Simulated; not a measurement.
**GaSb: geometry relaxation (part 2 of 2)**

GaSb (slab, 6 atoms in the cell); DFT PBEsol, scalar-relativistic, plane waves, PAW, no spin polarisation; cutoff 420 eV, 7×7×1 k-mesh, Gaussian smearing of 0.1 eV. The structure derives from an entry of the Crystallography Open Database. The input holds or restrains some coordinates. It belongs to a series of runs on one base structure; here: clean slab, lower half held.

Geometry of the input (Å; fractional positions):
```
4.3213  0.0000  0.0000
0.0000  4.3213  0.0000
0.0000  0.0000  24.6390
Sb 0.0000  0.5000  0.3450
Ga 0.5000  0.5000  0.4070
Sb 0.5000  0.0000  0.4690
Ga 0.0000  0.0000  0.5310
Sb 0.0000  0.5000  0.5930
Ga 0.5000  0.5000  0.6550
```

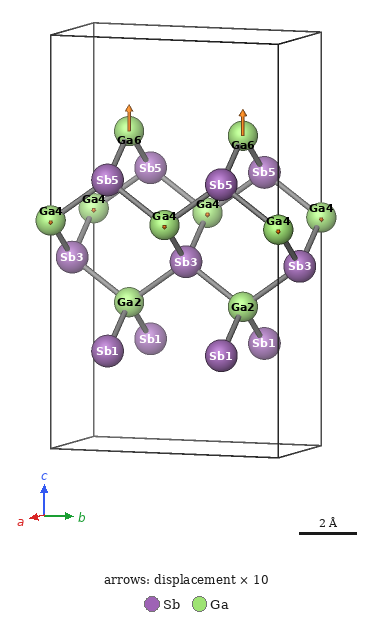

*The starting structure with the displacements as orange arrows, magnified 10 times (ball-and-stick view of the 1 × 2 repeat of the cell, with the vacuum cut short, seen slightly off an axis).*

The atom that moves furthest is Ga6 (0.097 Å). By element the largest moves are Ga 0.097 Å, Sb 0.004 Å. The cell doesn't change. Distances before and after: Sb5–Ga6 2.646 → 2.701 Å, Ga4–Sb5 2.646 → 2.659 Å, Sb3–Ga4 2.646 → 2.636 Å. Among the angles that change: Ga6–Sb5–Ga6 109.5° → 106.3°, Sb5–Ga6–Sb5 109.5° → 106.3°. The energy falls by 3.1 meV per atom in 3 geometry steps. The largest force component left free by the constraints goes from 0.35 to 0.0091 eV/Å. (Atoms are counted from 1 in the order of the input.)

```
WARN: The output density's exchange-correlation potential varies sharply where the density is thin. Do not read a vacuum level from v_tot or v_xc, or from such a field of the output density. On a cell that repeats whose density bears no net charge and no dipole along the vacuum's axis use v_es (v_loc + v_h of the components); under efield.dipole_correction with no amplitude use v_es + v_field, which holds any external_charges[].barrier, or the levels of the report's work_function block, which leave it out; under a non-zero efield.amplitude the vacuum is tilted and has no level; on a cell that repeats and bears such a dipole with no correction it is tilted too, and efield.dipole_correction with no amplitude gives each side of its ramp a level where efield: is served; in a cell that repeats whose density bears a net charge (total_charge, or a fill off its count) it is curved and has none; of a slab under crystal.periodic whose density bears no net charge use v_es, which has a level on each side, short of where the two are joined; of another it falls or rises all the way out and has none; of a slab beside external_charges read slab_vacuum_level instead, which it has where they leave it neutral. The grid or the basis barely resolves most such structure, and the values can differ between equally converged runs; as a rule a tighter scf.convergence.dr2_threshold does not remove it. Where the density itself ripples (under the LDA too) a higher basis.ecutwfc lessens it. The files hold the spikes' plane waves up to the density's cutoff. Files: v_tot_of_output_density and the like, and their columns of v_z.tsv (output.write_potential); v_xc_of_output_density and the like, and their columns of v_comp_z.tsv (output.write_potential_components). Measured: with its Gaussian average of σ = 0.25 Å subtracted twice, the exchange-correlation potential is over 0.1 eV at 8 of the grid points where the equally averaged density (valence and model cores) is under 1e-3 e/Å³, and 0.111 eV at the most among them, at an averaged density of 6.5e-4 e/Å³. The input density's (outcome.potential() and, of a run that writes arrays, v_tot and v_xc) is over 0.1 eV, so measured, at 11 points of its own thin density, 0.112 eV at the most. See output.write_potential in the manual, Limitations
SCF converged after 6 iterations
Free energy (F): -30451.775602 eV
Harris-Foulkes:  -30451.775602 eV  (|F-HF|=1.65e-8)
Internal energy: -30451.749969 eV  (E = F + TS)
E sigma→0 (E₀):  -30451.762786 eV
Entropy (-TS):   -0.025633 eV (-4.272 meV/atom)
Fermi energy:    -0.269575 eV
Dipole field:    D = 0.036689 V/Å  (p = 0.093289 e·Å, saw-weighted, corrected)
Work function:   Φ+ = 4.3425 eV   Φ− = 5.2465 eV
Levels:          The Fermi level and band energies are counted from a zero that moves with the ramp; work functions are not
--- Per-component energies (eV) ---
  E_band       = -1417.075810
  E_kinetic    = 965.559041
  E_local      = -67105.476601  (includes V_loc(G=0)·N_el)
  E_nonlocal   = 2364.899461
  E_hartree    = 32761.293630
  E_xc         = -614.879742
  E_vxc        = -459.485636  (∫ρ·V_xc dr)
  E_paw        = -19340.990753  (= ΣΔE_a)
  E_vpaw       = -2705.329262  (= ΣTr[D̂ρ^β])
  E_aug_tail   = -0.000350  (compensation charges beyond the density's cutoff)
  E_efield     = 0.001711  (sawtooth field / dipole correction)
  E_vefield    = 0.131182  (∫n·V_field dr)
  E_ewald      = 20514.259129
  E_core_change = 3.584505  (= ΣΔE_core)
  E_smearing   = -0.025633  (= −TS)
  E_closure    = 0.000000  (closes the sum)
  Σ components = -30451.775602   (vs F -30451.775602, Δ=0.00e0)
--- Forces (eV/Å), atoms counted from 1 ---
  atom   1  Sb     0.00000000     0.00000000     0.17923934
  atom   2  Ga     0.00000000     0.00000000    -0.33071451
  atom   3  Sb     0.00000000     0.00000000     0.15502266
  atom   4  Ga     0.00000000     0.00000000     0.00096400
  atom   5  Sb     0.00000000     0.00000000    -0.00908779
  atom   6  Ga     0.00000000     0.00000000     0.00457870
  max |Σ_I F_I| component: 2.39e-6 eV/Å
--- Band table (eV; the first three rows and the last of 16) ---
  k-point 0: bands = ["-28.8066", "-28.8010", "-28.7866", "-28.7800", "-28.7738", "-28.7702", "-28.7637", "-28.7448", "-28.7033", "-28.6864", "-28.4758", "-28.4466", "-28.4189", "-28.3565", "-28.3405", "-15.1095", "-15.0845", "-15.0828", "-15.0700", "-15.0480", "-15.0354", "-15.0241", "-15.0209", "-14.9672", "-14.9479", "-14.6854", "-14.6792", "-14.6340", "-14.6181", "-14.5934", "-11.1842", "-10.2275", "-8.9961", "-6.1373", "-4.1750", "-2.2166", "-2.1950", "-1.9282", "-1.2332", "-1.1362", "-0.2828", "0.2021", "0.8771", "1.0956", "1.2792", "1.8632", "1.9739", "2.5140", "2.6980", "3.5248", "4.0072"]
  k-point 1: bands = ["-28.8066", "-28.8008", "-28.7868", "-28.7804", "-28.7729", "-28.7697", "-28.7639", "-28.7448", "-28.7028", "-28.6866", "-28.4751", "-28.4467", "-28.4191", "-28.3565", "-28.3405", "-15.1103", "-15.0861", "-15.0793", "-15.0697", "-15.0478", "-15.0360", "-15.0251", "-15.0214", "-14.9671", "-14.9478", "-14.6921", "-14.6727", "-14.6338", "-14.6180", "-14.5943", "-11.0531", "-10.1290", "-8.9935", "-6.0730", "-4.4244", "-2.8180", "-2.5626", "-2.1025", "-1.1638", "-0.9426", "-0.3093", "-0.2601", "0.6260", "1.3427", "1.4315", "1.9511", "2.4113", "2.5976", "3.3126", "3.6182", "4.1148"]
  k-point 2: bands = ["-28.8066", "-28.8005", "-28.7873", "-28.7813", "-28.7711", "-28.7685", "-28.7644", "-28.7448", "-28.7017", "-28.6870", "-28.4737", "-28.4471", "-28.4194", "-28.3564", "-28.3404", "-15.1138", "-15.0848", "-15.0747", "-15.0691", "-15.0475", "-15.0373", "-15.0272", "-15.0224", "-14.9667", "-14.9476", "-14.7010", "-14.6642", "-14.6333", "-14.6176", "-14.5962", "-10.6820", "-9.8878", "-9.0537", "-5.9720", "-5.0417", "-4.0529", "-2.7639", "-1.7858", "-1.1136", "-1.0021", "-0.7667", "-0.4271", "0.0122", "0.8637", "1.7453", "1.9113", "2.3214", "3.8597", "3.9842", "4.4621", "4.7251"]
  k-point 15: bands = ["-28.8083", "-28.7957", "-28.7877", "-28.7815", "-28.7691", "-28.7677", "-28.7652", "-28.7461", "-28.6965", "-28.6884", "-28.4705", "-28.4483", "-28.4196", "-28.3578", "-28.3375", "-15.1132", "-15.0964", "-15.0685", "-15.0605", "-15.0399", "-15.0373", "-15.0334", "-15.0262", "-14.9835", "-14.9349", "-14.7020", "-14.6571", "-14.6498", "-14.6032", "-14.5982", "-9.2498", "-9.0925", "-8.2878", "-6.6687", "-6.2366", "-5.8291", "-3.1844", "-3.0658", "-2.5944", "-2.4533", "-1.1514", "-0.9984", "-0.7018", "0.1975", "1.9820", "2.1423", "2.7638", "2.8483", "4.1904", "4.5843", "4.9962"]
--- Relaxed structure (4 steps of the walk, 4 accepted, 0 SCFs on fresh bases) ---
  F+E_penalty+E_count = -30451.77560219 eV   max|allowed force component| = 9.088e-3 eV/Å
  atoms:
    - { symbol: Sb, position: [0.0, 0.5, 0.34498103990000006] }
    - { symbol: Ga, position: [0.5, 0.5, 0.4069886239] }
    - { symbol: Sb, position: [0.5, 0.0, 0.4689962080000001] }
    - { symbol: Ga, position: [0.0, 0.0, 0.5303001730098593] }
    - { symbol: Sb, position: [0.0, 0.5, 0.5931844154596572] }
    - { symbol: Ga, position: [0.5, 0.5, 0.658961003292843] }
```

**Trajectory as extended XYZ (Å, eV, eV/Å), 4 frames, from step=1 to step=4**
```
6
Lattice="4.3213 0.0000 0.0000 0.0000 4.3213 0.0000 0.0000 0.0000 24.6390" Properties=species:S:1:pos:R:3:forces:R:3 step=1 energy=-30451.75692
Sb    0.0000    2.1606    8.5000    0.0000   0.0000   0.1925
Ga    2.1606    2.1606   10.0278    0.0000   0.0000  -0.3491
Sb    2.1606    0.0000   11.5556    0.0000   0.0000   0.2581
Ga    0.0000    0.0000   13.0834    0.0000   0.0000  -0.2629
Sb    0.0000    2.1606   14.6112    0.0000   0.0000  -0.1903
Ga    2.1606    2.1606   16.1390    0.0000   0.0000   0.3518
6
Lattice="4.3213 0.0000 0.0000 0.0000 4.3213 0.0000 0.0000 0.0000 24.6390" Properties=species:S:1:pos:R:3:forces:R:3 step=2 energy=-30451.76813
Sb    0.0000    2.1606    8.5000    0.0000   0.0000   0.1836
Ga    2.1606    2.1606   10.0278    0.0000   0.0000  -0.3511
Sb    2.1606    0.0000   11.5556    0.0000   0.0000   0.0468
Ga    0.0000    0.0000   13.0351    0.0000   0.0000   0.3121
Sb    0.0000    2.1606   14.6264    0.0000   0.0000  -0.0696
Ga    2.1606    2.1606   16.2732    0.0000   0.0000  -0.1217
6
Lattice="4.3213 0.0000 0.0000 0.0000 4.3213 0.0000 0.0000 0.0000 24.6390" Properties=species:S:1:pos:R:3:forces:R:3 step=3 energy=-30451.77551
Sb    0.0000    2.1606    8.5000    0.0000   0.0000   0.1816
Ga    2.1606    2.1606   10.0278    0.0000   0.0000  -0.3371
Sb    2.1606    0.0000   11.5556    0.0000   0.0000   0.1286
Ga    0.0000    0.0000   13.0592    0.0000   0.0000   0.0311
Sb    0.0000    2.1606   14.6097    0.0000   0.0000  -0.0059
Ga    2.1606    2.1606   16.2300    0.0000   0.0000   0.0018
6
Lattice="4.3213 0.0000 0.0000 0.0000 4.3213 0.0000 0.0000 0.0000 24.6390" Properties=species:S:1:pos:R:3:forces:R:3 step=4 energy=-30451.77560
Sb    0.0000    2.1606    8.5000    0.0000   0.0000   0.1792
Ga    2.1606    2.1606   10.0278    0.0000   0.0000  -0.3307
Sb    2.1606    0.0000   11.5556    0.0000   0.0000   0.1550
Ga    0.0000    0.0000   13.0661    0.0000   0.0000   0.0010
Sb    0.0000    2.1606   14.6155    0.0000   0.0000  -0.0091
Ga    2.1606    2.1606   16.2362    0.0000   0.0000   0.0046
```

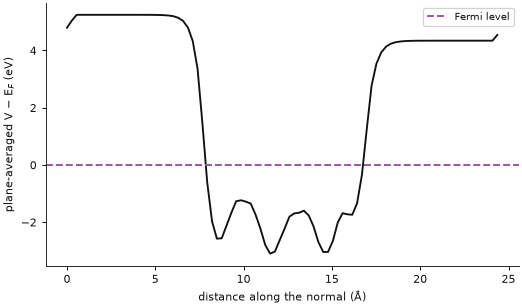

*Plane average of the electrostatic potential energy of an electron across the cell, from the Fermi level.*

The vacuum level lies 4.34 eV above the Fermi level on the upper side and 5.25 eV on the lower.

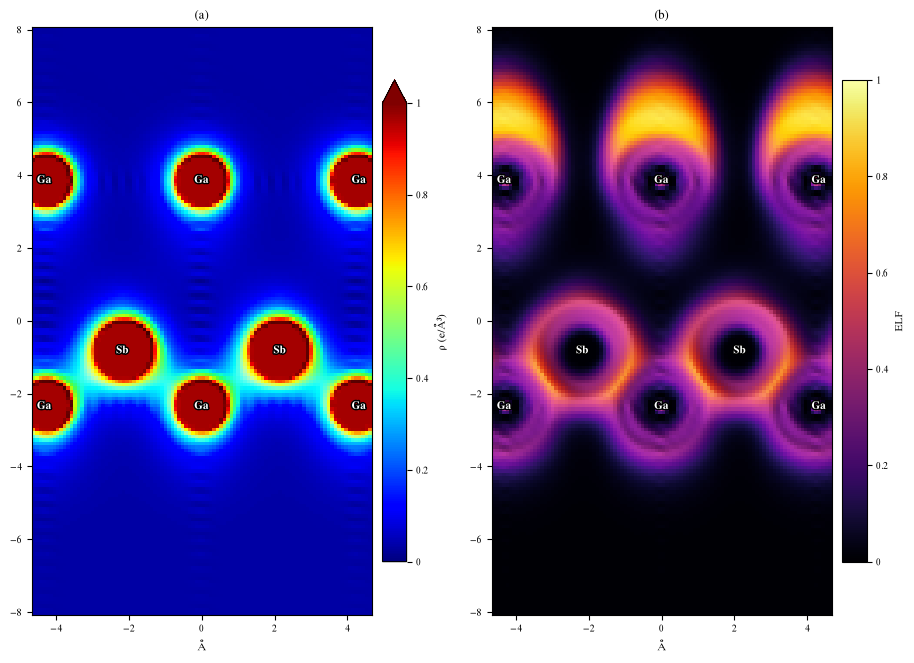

*(a) valence charge density (pseudo); (b) electron localisation function on the (100) plane of the calculation cell, a cut from vacuum to vacuum.*

Atoms in the plane: Ga and Sb. Ga–Sb (2.65 Å): ρ at the midpoint is about 0.41 e/Å³; the ELF peaks at about 0.70 between the atoms. The density dies away to nearly zero in the vacuum. The strong features right at Ga lie inside the PAW spheres (semicore, d or f shells) and say nothing about bonding. The plotted fields are those of the smooth pseudo-waves, so they aren't physical inside the PAW spheres.

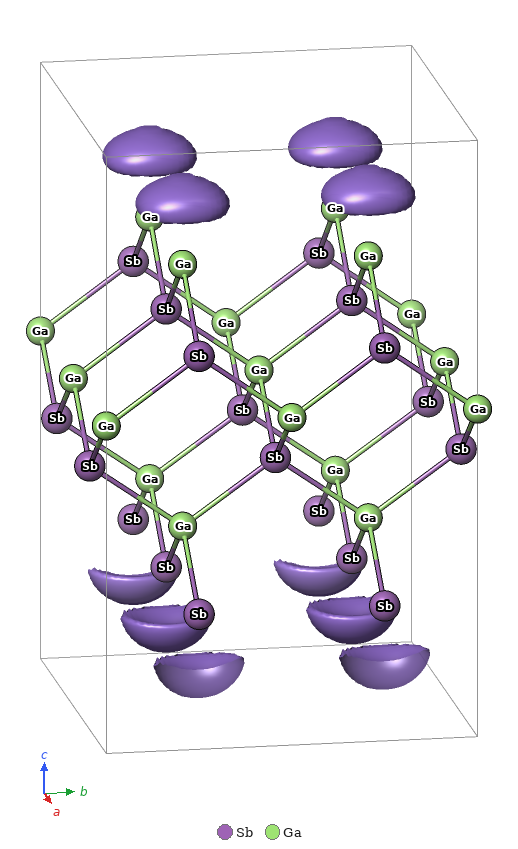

*Isosurface of the electron localisation function at 0.75 (purple), seen slightly off an axis. Core shells and regions of very low density are left out. Sticks mark near contacts.*

Values along some short contacts: Ga–Sb (2.64 Å): the ELF peaks at about 0.70 between the atoms. Ga–Sb (2.70 Å): the ELF peaks at about 0.65 between the atoms.

**Results in brief**

- outcome: converged under the restraints of the input
- electrons treated: 84
- free energy: −30451.7756 eV
- work function, top face: 4.34 eV
- work function, bottom face: 5.25 eV
- Fermi energy: −0.270 eV
- gap on the k-point mesh: none (metallic)
- final volume: 460.10 Å³
- work function (upper face): 4.34 eV
- largest force (length of the vector) at the end, held atoms and coordinates included: 0.331 eV/Å
- hardware: 2 threads of AMD EPYC (Zen 5), 32 GiB of memory available, shared host
- wall time: 23 s (CPU time 45 s)
- peak memory: 0.85 GiB

**Notes**

Warnings of the run: the exchange-correlation potential is rough where the density is thin.
